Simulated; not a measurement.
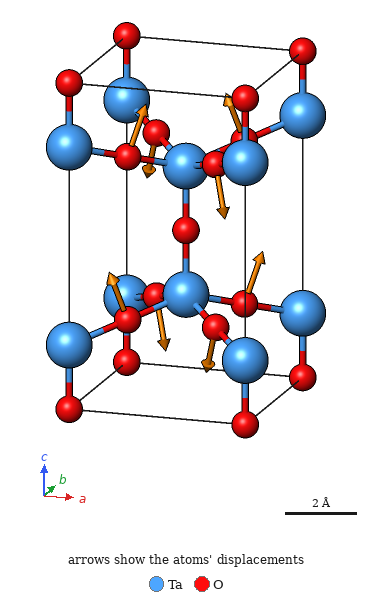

The lowest optical mode of crystalline Ta2O5, space group I4/mmm (No. 139), at the zone centre. The orange arrows give the relative displacements of the atoms. Style: ball-and-stick. Shown: the conventional cell (2 times the calculation's cell), slightly off an axis. Lengths and directions refer to the drawn axes.

Computed with an electronic-structure code, DFT PBEsol, scalar-relativistic, plane waves, PAW.

Input
```yaml
crystal:
  lattice:
    - [-2.6203668213, 2.6203668213, 4.7914432318]
    - [2.6203668213, -2.6203668213, 4.7914432318]
    - [2.6203668213, 2.6203668213, -4.7914432318]
  atoms:
    - { symbol: Ta, position: [0.1966381826, 0.1966381826, 0.0] }
    - { symbol: Ta, position: [0.8033618174, 0.8033618174, 0.0] }
    - { symbol: O, position: [0.0, 0.0, 0.0] }
    - { symbol: O, position: [0.5, 0.0, 0.0] }
    - { symbol: O, position: [0.0, 0.5, 0.0] }
    - { symbol: O, position: [0.0, 0.0, 0.5] }
    - { symbol: O, position: [0.5, 0.5, 0.5] }
basis:
  ecutwfc: 420
kpoints:
  mp_grid: { grid: [8, 8, 8] }
hamiltonian:
  xc: pbesol
scf:
  occupations: { method: gaussian, width: 0.05 }
output:
  eigenvalues: true
phonons:
  method: fd
  supercell: [1, 1, 1]
  amplitude: 0.02
  eigenvectors: true
  dielectric: false
```

Run as
```bash
dft run input.yaml --threads 2 --pin off --max-ram 5120MiB --backend cpu --events-out ev --progress --plain --runs-dir out
```

Frequencies are those without the non-analytic (LO–TO) term.

> Is this crystal at a minimum with respect to the drawn distortion?

No. This is the B₁u mode at 178i cm⁻¹, the lowest optical level, silent by symmetry (neither infrared- nor Raman-active). The Ta and O (2a) atoms stay at rest; atoms of one kind move against one another, with no net shift of their sublattice; it mainly bends the O–Ta bonds. The frequency is imaginary, so the structure is unstable against this distortion. Freezing in the drawn pattern lowers the space group from I4/mmm to I-42m (No. 121). In all, 2 levels are unstable: B₁u 178i cm⁻¹, A₁u 72i cm⁻¹.

Run time: a run of the PBEsol phonon calculation behind this took 5 min of wall time on 2 threads of Arm Neoverse N1, with a peak memory of 1.1 GiB. The host was shared, and the program was a development build.
